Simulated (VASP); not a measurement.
System: rocksalt MnO, space group Fm-3m (No. 225), 2 atoms in the primitive cell; cubic a = 4.444 Å. A Hubbard U on Mn d is varied; the state is ferromagnetic throughout. VASP; r2SCAN, VASP PAW PBE potentials, release 64 (Mn_pv, O), collinear spin, ferromagnetic start, no spin-orbit coupling, 7×7×7 k mesh, 520 eV cutoff, Fermi-Dirac smearing of 0.05 eV.

> How will the gap change from U = 0 to 8 eV?

At U = 0 eV there is no gap on the mesh; one opens between U = 0 and 2 eV and reaches 1.65 eV at U = 8 eV. For each eV of U it grows by 0.23 eV at first and by 0.16 eV at the end. The largest site moment rises from 4.54 to 4.75 μB.

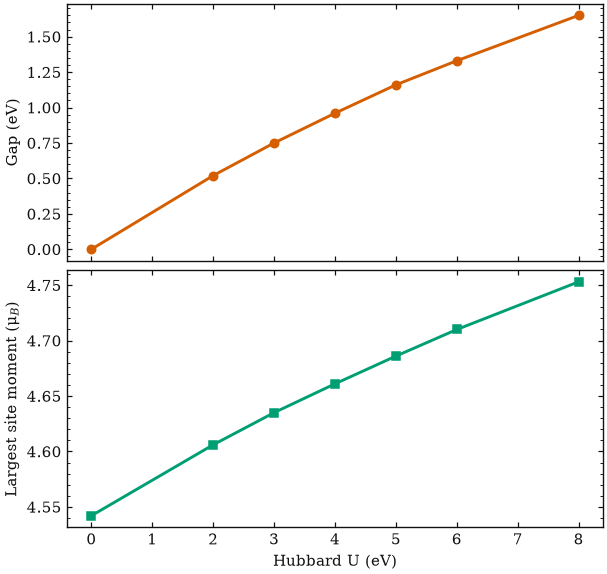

Band gap on the k mesh and largest site moment against U.

| U (eV) | gap (eV) | moment (μB) |
| --- | --- | --- |
| 0 | none | 4.54 |
| 2 | 0.52 | 4.61 |
| 3 | 0.75 | 4.63 |
| 4 | 0.96 | 4.66 |
| 5 | 1.16 | 4.69 |
| 6 | 1.33 | 4.71 |
| 8 | 1.65 | 4.75 |

The PAW data sets were made with another functional. A cell with one magnetic atom can't hold antiferromagnetic order, which such compounds often take. The cell was derived from a database entry in an earlier step, so it needn't be the measured one. An odd mesh through Γ misses points on the zone boundary, where band edges often lie. Semilocal functionals often make such compounds metallic where correlation or magnetic order opens a gap, which also shifts bond lengths. The size of a U depends on the program's projectors, so values don't carry over to other programs.

Wall times with 2 atoms in the input: r2SCAN+U single point (6 runs), 91 s to 1.9 min each; r2SCAN single point, 1.9 min. They ran on one MPI rank of AMD EPYC 7R43 (Zen 3). Launch command: `mpirun -np 1 vasp_std > vasp.out`. The times give a sense of scale, and aren't a controlled comparison. The hosts were shared with other jobs.
